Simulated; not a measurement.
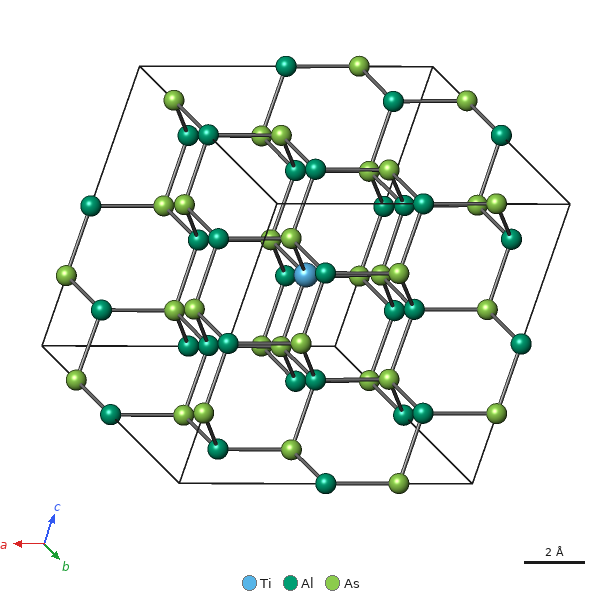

Drawn in the ball-and-stick manner and seen from a general direction. The wireframe shows the supercell. The host is AlAs, in a cell of 32 sites, and the cell carries a charge of -1.

Question: Which point defect does the cell hold?

Answer: Titanium on an aluminium site (a substitutional impurity). It is bonded to four As in a tetrahedral arrangement at about 2.5 Å.

Calculation details: DFT PBE, scalar-relativistic, plane waves, PAW; 420 eV cutoff, k-grid 2×2×2, Gaussian smearing of 0.01 eV, collinear spins.

Question: Is a magnetic moment found?

Answer: Yes, a net moment of 2.0 μB per cell in this solution.

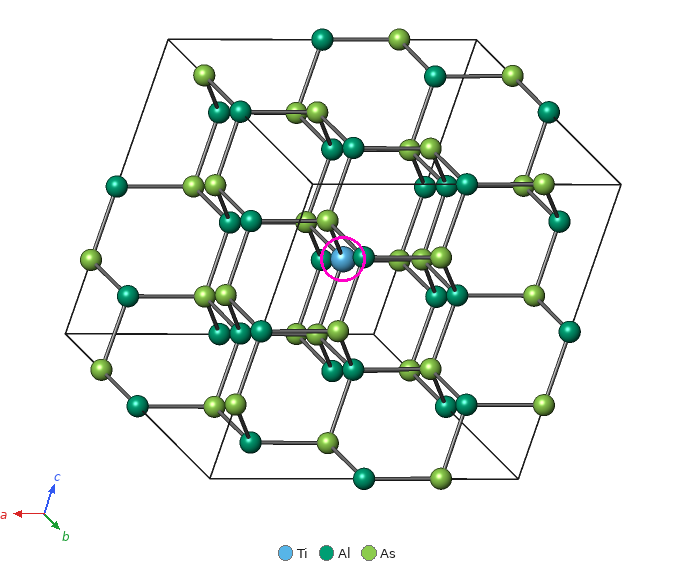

The same cell with a ring at the defect's site.

The atoms were relaxed in the host's cell with DFT PBE, scalar-relativistic, plane waves, PAW.

Timing: a run of the PBE relaxation behind this (32 atoms in its input) took 53 s on 4 threads of Arm Neoverse V2, with a peak memory of 2.7 GiB. The machine was shared with other jobs. The program was a development build.
